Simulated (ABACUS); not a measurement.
Geometry relaxation, with input and output: Pt (part 2 of 2)

The same run, continued: Pt (1 atom in the cell); Kohn-Sham DFT of a periodic cell, HCTH407, SPMS ONCV 1.0 PBE, no spin polarisation (ABACUS 3.10.1); cutoff 1142.88 eV, 10×10×10 k-mesh, fermi-dirac of 0.05 eV. The structure derives from an entry of the Crystallography Open Database.

Geometry of the input (Å; fractional positions):
```
2.7731  0.0000  0.0000
1.3866  2.4016  0.0000
1.3866  0.8005  2.2643
Pt 0.0000  0.0000  0.0000
```

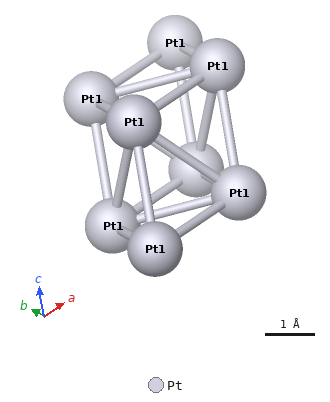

The geometry at step 1 of the log (ball-and-stick view of the cell of the calculation, seen slightly off an axis; atoms are numbered from 1 in the order of the input).

Log, continued
```
 PARALLEL PW FOR WAVE FUNCTIONS
     PROC   COLUMNS(POT)             PW
        1            187           1687
 --------------- sum -------------------
        1            187           1687

 SETUP NONLOCAL PSEUDOPOTENTIALS IN PLANE WAVE BASIS
 Pt non-local projectors:
 projector 1 L=0
 projector 2 L=0
 projector 3 L=1
 projector 4 L=1
 projector 5 L=2
 projector 6 L=2
 projector 7 L=3
 projector 8 L=3
      TOTAL NUMBER OF NONLOCAL PROJECTORS = 32

 Init Non-Local PseudoPotential table :
 Init Non-Local-Pseudopotential done.

                                     npwx = 1363

 Make real space PAO into reciprocal space.
       max mesh points in Pseudopotential = 1001
     dq(describe PAO in reciprocal space) = 0.01
                                    max q = 1104

 number of pseudo atomic orbitals for Pt is 4
WARNING: norm of atomic wavefunction # 3 of atomic type Pt is 0.999998, renormalized
WARNING: norm of atomic wavefunction # 4 of atomic type Pt is 0.999941, renormalized

 -------------------------------------------
 SELF-CONSISTENT
 -------------------------------------------
                                 init_chg = atomic

 PW ALGORITHM --------------- ION=   1  ELEC=   1--------------------------------
 Notice: Threshold on eigenvalues was too large.
 hsover_error=0.18 > DRHO=0.0226738
 Origin diag ethr = 0.01
 New diag ethr = 0.000125965

 Density error is 0.0231420705358
                          Error Threshold = 0.000125965278418
----------------------------------------------------------
     Energy           Rydberg                 eV
----------------------------------------------------------
 E_KohnSham     -260.2883322459      -3541.4044414612
 E_Harris       -261.5392892815      -3558.4245850981
 E_Fermi        1.6982474101         23.1058413918
----------------------------------------------------------

 PW ALGORITHM --------------- ION=   1  ELEC=   2--------------------------------

 Density error is 0.00165873376698
                          Error Threshold = 0.000128567058532
----------------------------------------------------------
     Energy           Rydberg                 eV
----------------------------------------------------------
 E_KohnSham     -260.2918599274      -3541.4524380306
 E_Harris       -259.9864010282      -3537.2964564968
 E_Fermi        1.6526759893         22.4858104028
----------------------------------------------------------

 PW ALGORITHM --------------- ION=   1  ELEC=   3--------------------------------

 Density error is 0.000321839870509
                          Error Threshold = 9.21518759435e-06
----------------------------------------------------------
     Energy           Rydberg                 eV
----------------------------------------------------------
 E_KohnSham     -260.2924100810      -3541.4599232539
 E_Harris       -260.4420340435      -3543.4956617013
 E_Fermi        1.6620378799         22.6131854579
----------------------------------------------------------

 PW ALGORITHM --------------- ION=   1  ELEC=   4--------------------------------

 Density error is 2.56570056358e-06
                          Error Threshold = 1.7879992806e-06
----------------------------------------------------------
     Energy           Rydberg                 eV
----------------------------------------------------------
 E_KohnSham     -260.2924665913      -3541.4606921167
 E_Harris       -260.2935985421      -3541.4760930966
 E_Fermi        1.6574870015         22.5512675814
----------------------------------------------------------

 PW ALGORITHM --------------- ION=   1  ELEC=   5--------------------------------

 Density error is 1.5066540419e-07
                          Error Threshold = 1.42538920199e-08
----------------------------------------------------------
     Energy           Rydberg                 eV
----------------------------------------------------------
 E_KohnSham     -260.2924690226      -3541.4607251959
 E_Harris       -260.2957709384      -3541.5056500644
 E_Fermi        1.6574611816         22.5509162836
----------------------------------------------------------

 PW ALGORITHM --------------- ION=   1  ELEC=   6--------------------------------

 Density error is 8.71842728913e-09
                          Error Threshold = 8.3703002328e-10
----------------------------------------------------------
     Energy           Rydberg                 eV
----------------------------------------------------------
 E_KohnSham     -260.2924691332      -3541.4607267002
 E_KS(sigma->0) -260.2919846236      -3541.4541346096
 E_Harris       -260.2917220462      -3541.4505620600
 E_band         -10.5902879358       -144.0882593870
 E_one_elec     -53.2783540917       -724.8891957086
 E_Hartree      39.1307109912        532.4006362718
 E_xc           -46.8153202387       -636.9551089405
 E_Ewald        -199.3285367749      -2712.0038741418
 E_entropy(-TS) -0.0009690191        -0.0131841811
 E_descf        0.0000000000         0.0000000000
 E_exx          0.0000000000         0.0000000000
 E_Fermi        1.6573383842         22.5492455394
----------------------------------------------------------

 charge density convergence is achieved
 final etot is -3541.4607267 eV
 EFERMI = 22.549245539 eV

 STATE ENERGY(eV) AND OCCUPATIONS    NSPIN == 1
 1/12 kpoint (Cartesian) = 0.0000 0.0000 0.0000 (1363 pws)
       1       -76.2783     0.00200000
       2       -30.2193     0.00200000
       3       -30.2193     0.00200000
       4       -30.2193     0.00200000
       5        12.7459     0.00200000
       6        18.9409     0.00200000
       7        18.9409     0.00200000
       8        18.9409     0.00200000
       9        20.9710     0.00200000
      10        20.9710     0.00200000
      11        37.2035        0.00000
      12        42.3063        0.00000
      13        42.3063        0.00000

 2/12 kpoint (Cartesian) = 0.035860 0.020704 0.014640 (1357 pws)
       1       -76.2755      0.0160000
       2       -30.2610      0.0160000
       3       -30.2253      0.0160000
       4       -30.2253      0.0160000
       5        13.1367      0.0160000
       6        18.7795      0.0160000
       7        19.0845      0.0160000
       8        19.0845      0.0160000
       9        20.8990      0.0160000
      10        20.8990      0.0160000
      11        37.7700        0.00000
      12        40.4821        0.00000
      13        42.8848        0.00000

 3/12 kpoint (Cartesian) = 0.071720 0.041408 0.029280 (1345 pws)
       1       -76.2681      0.0160000
       2       -30.3694      0.0160000
       3       -30.2410      0.0160000
       4       -30.2410      0.0160000
       5        14.1675      0.0160000
       6        18.5405      0.0160000
       7        19.3023      0.0160000
       8        19.3023      0.0160000
       9        20.9326      0.0160000
      10        20.9326      0.0160000
      11        37.4965        0.00000
      12        38.8336        0.00000
      13        44.4156        0.00000

 4/12 kpoint (Cartesian) = 0.10758 0.062112 0.043920 (1356 pws)
       1       -76.2590      0.0160000
       2       -30.5016      0.0160000
       3       -30.2604      0.0160000
       4       -30.2604      0.0160000
       5        15.2114      0.0160000
       6        19.0068      0.0160000
       7        19.1993      0.0160000
       8        19.1993      0.0160000
       9        21.4867      0.0160000
      10        21.4867      0.0160000
      11        34.0917        0.00000
      12        38.3990        0.00000
      13        44.7923        0.00000

 5/12 kpoint (Cartesian) = 0.14344 0.082815 0.058559 (1362 pws)
       1       -76.2516      0.0160000
       2       -30.6072      0.0160000
       3       -30.2760      0.0160000
       4       -30.2760      0.0160000
       5        15.5340      0.0160000
       6        18.9669      0.0160000
       7        18.9669      0.0160000
       8        20.8192      0.0160000
       9        22.2234      0.0159764
      10        22.2234      0.0159764
      11        30.4456    4.14279e-71
      12        37.2789        0.00000
      13        42.6445        0.00000

 6/12 kpoint (Cartesian) = 0.17930 0.10352 0.073199 (1350 pws)
       1       -76.2488     0.00800000
       2       -30.6472     0.00800000
       3       -30.2819     0.00800000
       4       -30.2819     0.00800000
       5        15.5424     0.00800000
       6        18.8663     0.00800000
       7        18.8663     0.00800000
       8        22.3046     0.00794047
       9        22.5580     0.00364877
      10        22.5580     0.00364877
      11        28.3696    2.22745e-53
      12        36.8535        0.00000
      13        41.7664        0.00000

[... levels at 6 further k points ...]

------------------------------------------------------------------------------------------
 TOTAL-FORCE (eV/Angstrom)
------------------------------------------------------------------------------------------
                       Pt1         0.0000000000         0.0000000000         0.0000000000
------------------------------------------------------------------------------------------

----------------------------------------------------------------
 TOTAL-STRESS (KBAR)
----------------------------------------------------------------
         0.6106568439        -0.0000000000        -0.0000000000
        -0.0000000000         0.6106568439        -0.0000000000
        -0.0000000000        -0.0000000000         0.6106568439
----------------------------------------------------------------
 TOTAL-PRESSURE: 0.610657 KBAR

 --------------------------------------------
 !FINAL_ETOT_IS -3541.4607267001883883 eV
 --------------------------------------------
```

File opt.log
```
       Step          Energy          fmax
LBFGS:    0    -3541.457501        0.389655
LBFGS:    1    -3541.460727        0.005844
```

Standard output
```
ABACUS v3.10.1

               Atomic-orbital Based Ab-initio Computation at UStc

 dft_functional readin is: GGA_XC_HCTH_407
 dft_functional in pseudopot file is: PBE
 Please make sure this is what you need

%%%%%%%%%%%%%%%%%%%%%%%%%%%%%%%%%%%%%%%%%%%%%%%%%%%%%%%%%%%%%%%%%%%%%%%%%%%%%%%%%%%%%%%%%%%%%%%%%%%%%%%%%
 Warning: the number of valence electrons in pseudopotential > 10 for Pt: [Xe] 4f14 5d9 6s1
 Pseudopotentials with additional electrons can yield (more) accurate outcomes, but may be less efficient.
 If you're confident that your chosen pseudopotential is appropriate, you can safely ignore this warning.
%%%%%%%%%%%%%%%%%%%%%%%%%%%%%%%%%%%%%%%%%%%%%%%%%%%%%%%%%%%%%%%%%%%%%%%%%%%%%%%%%%%%%%%%%%%%%%%%%%%%%%%%%

 UNIFORM GRID DIM        : 32 * 32 * 32
 UNIFORM GRID DIM(BIG)   : 32 * 32 * 32
func,idGGA_XC_HCTH_407 164
 ---------------------------------------------------------
 Self-consistent calculations for electrons
 ---------------------------------------------------------
 SPIN    KPOINTS         PROCESSORS  THREADS
 1       47              4           4
 ---------------------------------------------------------
 Use plane wave basis
 ---------------------------------------------------------
 ELEMENT NATOM       XC
 Pt      1
 ---------------------------------------------------------
 Initial plane wave basis and FFT box
 ---------------------------------------------------------
 -------------------------------------------
 SELF-CONSISTENT :
 -------------------------------------------
 START CHARGE      : atomic
 ITER       ETOT/eV          EDIFF/eV         DRHO
 DA1     -3.54140444e+03   0.00000000e+00   2.3142e-02
 DA2     -3.54145244e+03  -4.79965694e-02   1.6587e-03
 DA3     -3.54145992e+03  -7.48522326e-03   3.2184e-04
 DA4     -3.54146069e+03  -7.68862872e-04   2.5657e-06
 DA5     -3.54146073e+03  -3.30792204e-05   1.5067e-07
 DA6     -3.54146073e+03  -1.50424358e-06   8.7184e-09
----------------------------------------------------------------
 TOTAL-STRESS (KBAR)
----------------------------------------------------------------
         0.6106568439        -0.0000000000        -0.0000000000
        -0.0000000000         0.6106568439        -0.0000000000
        -0.0000000000        -0.0000000000         0.6106568439
----------------------------------------------------------------
 TOTAL-PRESSURE: 0.610657 KBAR
```

Trajectory as extended XYZ (Å, eV, eV/Å), 2 frames, from step=0 to step=1
```
1
Lattice="2.7731 0.0000 0.0000 1.3866 2.4016 0.0000 1.3866 0.8005 2.2643" Properties=species:S:1:pos:R:3:forces:R:3 step=0 energy=-3541.45750 pressure_GPa=4.14
Pt    0.0000    0.0000    0.0000    0.0000   0.0000   0.0000
1
Lattice="2.7886 0.0000 0.0000 1.3943 2.4150 -0.0000 1.3943 0.8050 2.2769" Properties=species:S:1:pos:R:3:forces:R:3 step=1 energy=-3541.46073 pressure_GPa=0.06
Pt    0.0000    0.0000    0.0000    0.0000   0.0000   0.0000
```
